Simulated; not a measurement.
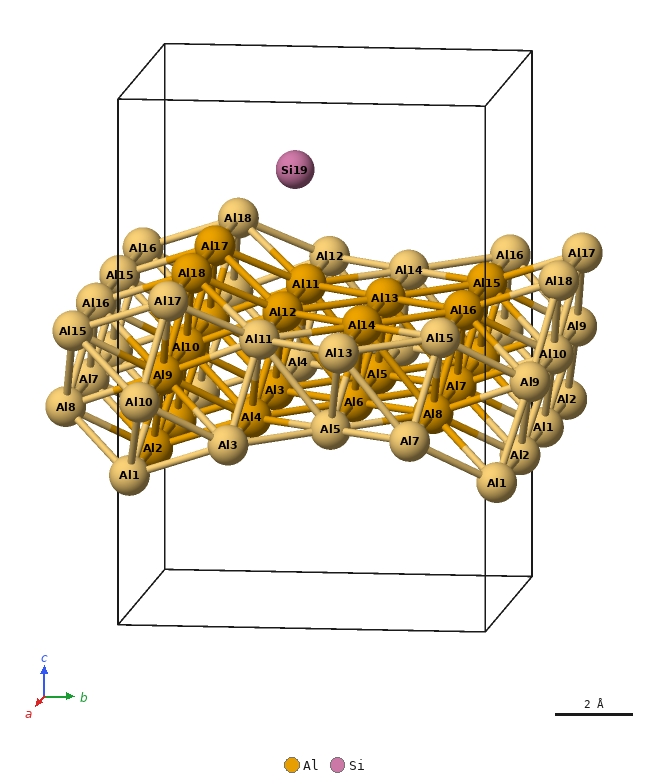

Figure 1. The input geometry (ball-and-stick view of the cell of the calculation, with the vacuum cut short, seen slightly off an axis; neighbours outside the cell are drawn fainter; atoms are numbered from 1 in the order of the input). An atom can appear more than once, as a periodic image.

Single-point calculation of Al18Si (part 1 of 2)

The run: single-point calculation of Al18Si (slab, 19 atoms in the cell). Method and program: DFT PBE+D3(BJ), scalar-relativistic, plane waves, PAW, PAW set soft_1, no spin polarisation.

The structure derives from a Materials Project entry. Figures and captions count atoms from 1; the log counts them from 0 in places.

**Output**
```
Engine: dft, aarch64-unknown-linux-gnu
Pseudopotentials: kind: paw
Pseudopotential: Al, paw, valence charge 3, recommended cutoff 420 eV (normal), [file]
Pseudopotential: Si, paw, valence charge 4, recommended cutoff 420 eV (normal), [file]
Functional definition: PBE
  parameter kappa = 0.804
  parameter beta = 0.06672455060314922
  exchange = pbe_x(kappa = kappa, mu = beta*pi^2/3)
  correlation = pbe_c(beta = beta)
Crystal: 19 atoms, lattice volume = 1194.465 Å³
Basis set: ecut = 420 eV, 23335 PW (Γ), exchange–correlation on 80×144×300 points (8 copies of the dense FFT grid, shifted against one another)
Bands: 48, of which v1, the nominal top of the filled ones, is band 29 counted from 1 (28 counted from 0)
Symmetry: 1 space group operations
Space group: P1 (ITA 1), of the structure as read, at distance tolerance 1.1e-4 Å
k-points: 8 of 15 (time reversal used)
Non-local potential: Al, projectors of the file, l = 0: 2, l = 1: 2, l = 2: 1
Non-local potential: Si, projectors of the file, l = 0: 2, l = 1: 2, l = 2: 1
PAW form: soft (Blöchl's): semilocal exchange-correlation on the pseudo side does not see the compensation charge
PAW one-centre angular grid: Al, 110 points (default); XC on 64 Gauss nodes
PAW one-centre angular grid: Si, 110 points (default); XC on 64 Gauss nodes
Initial wavefunctions: pseudopotential atomic-orbital guess
Functional: x = pbe(κ = 0.804, μ = 0.2195149727645171), c = pbe(β = 0.06672455060314922)
SCF iter   1: F=—  HF=-10310.339371 eV  |F-HF|=—  |Δ(HF+E_count)|=         —  Δρ=1.81e-2  dr2=4.37e1  ethr=3.10e-3  p=-0.000 e·Å  D=-4.97e-9 V/Å  ΔV_dip=0.00 eV  dr2_dipole=5.31e0  V_vac-E_F(+/−)=6.03/6.03 eV  ⟨swp⟩=8.8  Hψ=2418  notcnv=0
efield: sawtooth ramp at fractional position 0.8246 (placed from the atoms, in the widest stretch of the axis that holds none; the zero of the levels goes with the place), width 0.0400; the density the first Hamiltonian is built on has a dipole p = -0.000 e·Å; the dipole correction subtracts the counter field D = -4.97e-9 V/Å, which shifts the + side's vacuum level by +0.00 eV against the − side's; the planar-averaged density in the ramp window peaks in size at 6.9e-9 e/Å³
preconditioner: auto → LDOS  [metal: Δε(μ)=0.027 eV  Ē_g=6.023 eV  σ=0.100 eV  W_gap=0.15  n_scr=98 (ndim 8)  ℏωp=8.2 eV  f_vac=0.536  D(μ)=10.80/eV (n_scr^D=38)  β→1.0]
SCF iter   2: F=—  HF=-10320.482458 eV  |F-HF|=—  |Δ(HF+E_count)|=    1.01e1  Δρ=2.91e-2  dr2=1.32e2  ethr=3.10e-3  p=1.090 e·Å  D=1.65e-1 V/Å  ΔV_dip=-3.67 eV  dr2_dipole=4.23e1  V_vac-E_F(+/−)=1.06/4.73 eV  ⟨swp⟩=11.8  Hψ=1640  notcnv=0  defer=92  recentre
SCF iter   3: F=—  HF=-10308.050478 eV  |F-HF|=—  |Δ(HF+E_count)|=    1.24e1  Δρ=1.30e-2  dr2=2.94e1  ethr=3.10e-3  p=-0.387 e·Å  D=-5.86e-2 V/Å  ΔV_dip=1.30 eV  dr2_dipole=9.86e0  V_vac-E_F(+/−)=5.75/4.45 eV  ⟨swp⟩=8.6  Hψ=1297  notcnv=0  defer=88
SCF iter   4: F=—  HF=-10304.955369 eV  |F-HF|=—  |Δ(HF+E_count)|=    3.10e0  Δρ=4.02e-3  dr2=1.31e0  ethr=3.10e-3  p=-0.020 e·Å  D=-3.04e-3 V/Å  ΔV_dip=0.07 eV  dr2_dipole=4.85e-1  V_vac-E_F(+/−)=4.25/4.18 eV  ⟨swp⟩=5.2  Hψ=820  notcnv=0  defer=81
SCF iter   5: F=—  HF=-10305.217816 eV  |F-HF|=—  |Δ(HF+E_count)|=   2.62e-1  Δρ=8.13e-3  dr2=1.19e1  ethr=2.26e-3  p=0.122 e·Å  D=1.84e-2 V/Å  ΔV_dip=-0.41 eV  dr2_dipole=4.02e0  V_vac-E_F(+/−)=4.05/4.46 eV  ⟨swp⟩=2.6  Hψ=465  notcnv=0  defer=72  recentre
SCF iter   6: F=—  HF=-10306.654961 eV  |F-HF|=—  |Δ(HF+E_count)|=    1.44e0  Δρ=1.04e-2  dr2=2.06e1  ethr=2.26e-3  p=-0.362 e·Å  D=-5.48e-2 V/Å  ΔV_dip=1.22 eV  dr2_dipole=7.63e0  V_vac-E_F(+/−)=5.16/3.94 eV  ⟨swp⟩=4.1  Hψ=811  notcnv=0  defer=80
SCF iter   7: F=—  HF=-10305.022613 eV  |F-HF|=—  |Δ(HF+E_count)|=    1.63e0  Δρ=4.91e-3  dr2=3.96e0  ethr=2.26e-3  p=-0.063 e·Å  D=-9.57e-3 V/Å  ΔV_dip=0.21 eV  dr2_dipole=1.28e0  V_vac-E_F(+/−)=4.30/4.09 eV  ⟨swp⟩=3.1  Hψ=507  notcnv=0  defer=78
SCF iter   8: F=—  HF=-10304.924284 eV  |F-HF|=—  |Δ(HF+E_count)|=   9.83e-2  Δρ=1.87e-3  dr2=4.75e-1  ethr=2.26e-3  p=-0.025 e·Å  D=-3.84e-3 V/Å  ΔV_dip=0.09 eV  dr2_dipole=1.54e-1  V_vac-E_F(+/−)=4.20/4.12 eV  ⟨swp⟩=1.0  Hψ=356  notcnv=0  defer=77
SCF iter   9: F=—  HF=-10304.914830 eV  |F-HF|=—  |Δ(HF+E_count)|=   9.45e-3  Δρ=4.24e-4  dr2=2.01e-2  ethr=8.18e-4  p=-0.012 e·Å  D=-1.79e-3 V/Å  ΔV_dip=0.04 eV  dr2_dipole=6.21e-3  V_vac-E_F(+/−)=4.18/4.14 eV  ⟨swp⟩=1.1  Hψ=384  notcnv=0  defer=72
SCF iter  10: F=—  HF=-10304.928464 eV  |F-HF|=—  |Δ(HF+E_count)|=   1.36e-2  Δρ=1.77e-3  dr2=5.30e-1  ethr=3.47e-5  p=0.010 e·Å  D=1.59e-3 V/Å  ΔV_dip=-0.04 eV  dr2_dipole=1.81e-1  V_vac-E_F(+/−)=4.15/4.18 eV  ⟨swp⟩=2.6  Hψ=546  notcnv=0  defer=72
SCF iter  11: F=—  HF=-10304.916530 eV  |F-HF|=—  |Δ(HF+E_count)|=   1.19e-2  Δρ=3.78e-4  dr2=2.65e-2  ethr=3.47e-5  p=-0.006 e·Å  D=-9.64e-4 V/Å  ΔV_dip=0.02 eV  dr2_dipole=8.99e-3  V_vac-E_F(+/−)=4.17/4.15 eV  ⟨swp⟩=2.0  Hψ=331  notcnv=0  defer=72
SCF iter  12: F=—  HF=-10304.916043 eV  |F-HF|=—  |Δ(HF+E_count)|=   4.87e-4  Δρ=1.60e-4  dr2=4.47e-3  ethr=3.47e-5  p=-0.009 e·Å  D=-1.37e-3 V/Å  ΔV_dip=0.03 eV  dr2_dipole=1.57e-3  V_vac-E_F(+/−)=4.17/4.14 eV  ⟨swp⟩=1.0  Hψ=361  notcnv=0  defer=72
SCF iter  13: F=—  HF=-10304.915936 eV  |F-HF|=—  |Δ(HF+E_count)|=   1.08e-4  Δρ=1.27e-5  dr2=9.29e-6  ethr=7.71e-6  p=-0.011 e·Å  D=-1.68e-3 V/Å  ΔV_dip=0.04 eV  dr2_dipole=3.15e-6  V_vac-E_F(+/−)=4.18/4.14 eV  ⟨swp⟩=1.5  Hψ=371  notcnv=0  defer=72
SCF iter  14: F=—  HF=-10304.915934 eV  |F-HF|=—  |Δ(HF+E_count)|=   1.36e-6  Δρ=1.05e-5  dr2=2.15e-5  ethr=1.60e-8  p=-0.011 e·Å  D=-1.69e-3 V/Å  ΔV_dip=0.04 eV  dr2_dipole=7.13e-6  V_vac-E_F(+/−)=4.18/4.14 eV  ⟨swp⟩=3.6  Hψ=671  notcnv=0  defer=72
SCF iter  15: F=—  HF=-10304.915934 eV  |F-HF|=—  |Δ(HF+E_count)|=   3.32e-7  Δρ=3.52e-6  dr2=1.43e-6  ethr=1.60e-8  p=-0.011 e·Å  D=-1.73e-3 V/Å  ΔV_dip=0.04 eV  dr2_dipole=3.95e-7  V_vac-E_F(+/−)=4.18/4.14 eV  ⟨swp⟩=1.0  Hψ=312  notcnv=0  defer=72
SCF iter  16: F=-10304.915934 eV  HF=-10304.915934 eV  |F-HF|=4.13e-9  |Δ(HF+E_count)|=   4.14e-8  Δρ=5.75e-7  dr2=1.71e-8  ethr=1.72e-10  p=-0.011 e·Å  D=-1.73e-3 V/Å  ΔV_dip=0.04 eV  dr2_dipole=4.25e-13  V_vac-E_F(+/−)=4.18/4.14 eV  ⟨swp⟩=30.5  Hψ=4675  notcnv=0
SCF 1 converged in 16 iterations: F = -10304.915934 eV  dr2 = 1.71e-8
  greatest PAW one-centre occupation: 0.749 electrons in one spin orbital (limit 2), on the Si atom at site 18 (counted from 0), in its partial waves of l = 0
```

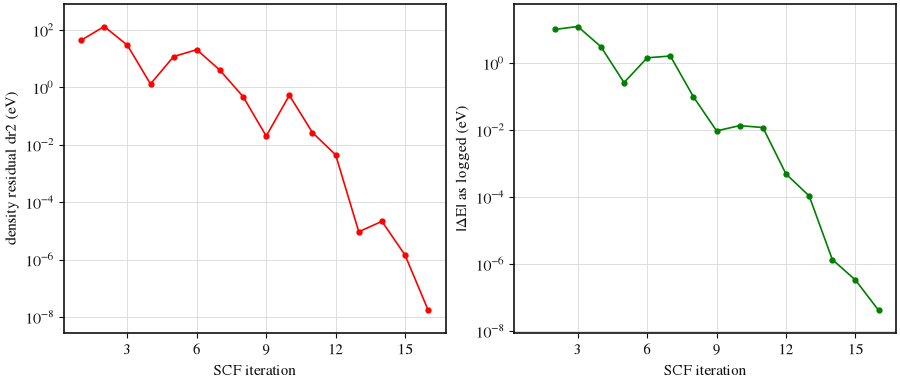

Figure 2. Convergence of the self-consistent field: density residual dr2 and size of the energy change against the SCF iteration. The residual falls unevenly and jumps up by a factor of two or more 4 times on the way down.

```
WARN: The output density's exchange-correlation potential varies sharply where the density is thin. Do not read a vacuum level from v_tot or v_xc, or from such a field of the output density. On a cell that repeats whose density bears no net charge and no dipole along the vacuum's axis use v_es (v_loc + v_h of the components); under efield.dipole_correction with no amplitude use v_es + v_field, which holds any external_charges[].barrier, or the levels of the report's work_function block, which leave it out; under a non-zero efield.amplitude the vacuum is tilted and has no level; on a cell that repeats and bears such a dipole with no correction it is tilted too, and efield.dipole_correction with no amplitude gives each side of its ramp a level where efield: is served; in a cell that repeats whose density bears a net charge (total_charge, or a fill off its count) it is curved and has none; of a slab under crystal.periodic whose density bears no net charge use v_es, which has a level on each side, short of where the two are joined; of another it falls or rises all the way out and has none; of a slab beside external_charges read slab_vacuum_level instead, which it has where they leave it neutral. The grid or the basis barely resolves most such structure, and the values can differ between equally converged runs; as a rule a tighter scf.convergence.dr2_threshold does not remove it. Where the density itself ripples (under the LDA too) a higher basis.ecutwfc lessens it. The files hold the spikes' plane waves up to the density's cutoff. Files: v_tot_of_output_density and the like, and their columns of v_z.tsv (output.write_potential); v_xc_of_output_density and the like, and their columns of v_comp_z.tsv (output.write_potential_components). Measured: with its Gaussian average of σ = 0.25 Å subtracted twice, the exchange-correlation potential is over 0.1 eV at 75 of the grid points where the equally averaged density (valence and model cores) is under 1e-3 e/Å³, and 0.145 eV at the most among them, at an averaged density of 9.2e-4 e/Å³. The input density's (outcome.potential() and, of a run that writes arrays, v_tot and v_xc) is over 0.1 eV, so measured, at 70 points of its own thin density, 0.144 eV at the most. See output.write_potential in the manual, Limitations
SCF converged after 16 iterations
Free energy (F): -10304.915934 eV
Harris-Foulkes:  -10304.915934 eV  (|F-HF|=4.13e-9)
Internal energy: -10304.825986 eV  (E = F + TS)
E sigma→0 (E₀):  -10304.870960 eV
Entropy (-TS):   -0.089947 eV (-4.734 meV/atom)
Fermi energy:    -0.902109 eV
Dipole field:    D = -0.001730 V/Å  (p = -0.011417 e·Å, saw-weighted, corrected)
Work function:   Φ+ = 4.1777 eV   Φ− = 4.1393 eV
Levels:          The Fermi level and band energies are counted from a zero that moves with the ramp; work functions are not
--- Per-component energies (eV) ---
  E_band       = -283.816261
  E_kinetic    = 408.937250
  E_local      = -10165.838265  (includes V_loc(G=0)·N_el)
  E_nonlocal   = 205.499158
  E_hartree    = 4936.462721
  E_xc         = -712.542915
  E_vxc        = -542.413718  (∫ρ·V_xc dr)
  E_paw        = -8958.814024  (= ΣΔE_a)
  E_vpaw       = -62.832554  (= ΣTr[D̂ρ^β])
  E_aug_tail   = 0.000009  (compensation charges beyond the density's cutoff)
  E_efield     = 0.000010  (sawtooth field / dipole correction)
  E_vefield    = -0.090105  (∫n·V_field dr)
  E_ewald      = 3985.293978
  E_disp       = -3.823908  (pairwise vdW)
  E_smearing   = -0.089947  (= −TS)
  E_closure    = 0.000000  (closes the sum)
  Σ components = -10304.915934   (vs F -10304.915934, Δ=0.00e0)
```

Time and hardware: the PBE+D3(BJ) single point behind this (19 atoms in its input) took 84 s (wall time) on one thread of Arm Neoverse V2, with a peak memory of 1.1 GiB. Launch command: `dft run input.yaml --threads 1 --pin off --max-ram 3072MiB --backend cpu --events-out ev --progress --plain --runs-dir out`. The host was shared with other jobs. The program was a development build.
